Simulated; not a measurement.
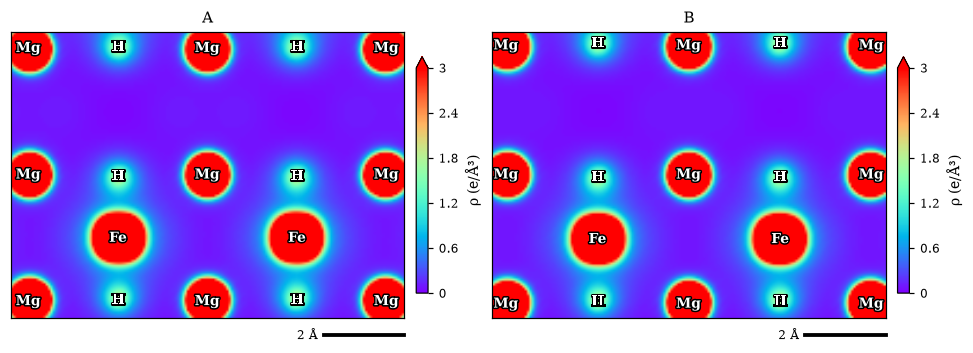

Mg$_{2}$FeH$_{6}$. The valence pseudo-density of two cells that differ in size, on the (011̄) plane of each (indices in the axes of the calculation cell), at one length scale and on one colour scale: B has 7.4 Å³ an atom and A 6.9.

These are results of DFT r2SCAN, scalar-relativistic, plane waves, PAW, not measurements.

Core electrons are frozen (PAW), and the valence fields are smoothed inside the atomic spheres.

The larger cell:

```yaml
crystal:
  lattice:
    - [0.00000, 3.21102, 3.21102]
    - [3.21102, 0.00000, 3.21102]
    - [3.21102, 3.21102, 0.00000]
  atoms:
    - { symbol: Mg, position: [0.25000, 0.25000, 0.25000] }
    - { symbol: Mg, position: [0.75000, 0.75000, 0.75000] }
    - { symbol: Fe, position: [0.00000, 0.00000, 0.00000] }
    - { symbol: H, position: [0.75871, 0.24129, 0.24129] }
    - { symbol: H, position: [0.24129, 0.75871, 0.24129] }
    - { symbol: H, position: [0.24129, 0.75871, 0.75871] }
    - { symbol: H, position: [0.75871, 0.24129, 0.75871] }
    - { symbol: H, position: [0.24129, 0.24129, 0.75871] }
    - { symbol: H, position: [0.75871, 0.75871, 0.24129] }
```

The smaller cell: a = 4.451 Å, b = 4.451 Å, c = 4.451 Å, α = 60.00°, β = 60.00°, γ = 60.00°.

What does the compression do to the bonding and the properties?

From the larger cell to the smaller, Mg–H goes from 2.27 to 2.23 Å, and the density at its midpoint from 0.13 to 0.14 e/Å³; Fe–H goes from 1.55 to 1.54 Å; the pressure goes from −2.4 to 2.7 GPa; the Kohn–Sham gap goes from 2.4 eV to 2.5 eV.

Of two timed runs behind this (r2SCAN relaxation; inputs of 9 atoms), the shorter took 40 s of wall time and the longer 47 s, on 2 threads of Intel Xeon at 2.5 GHz (Skylake/Cascade Lake). Launch command: `dft run input.yaml --threads 2 --pin off --max-ram 5120MiB --backend cpu --events-out ev --progress --plain --runs-dir out`. The hosts were shared, and the program was a development build.
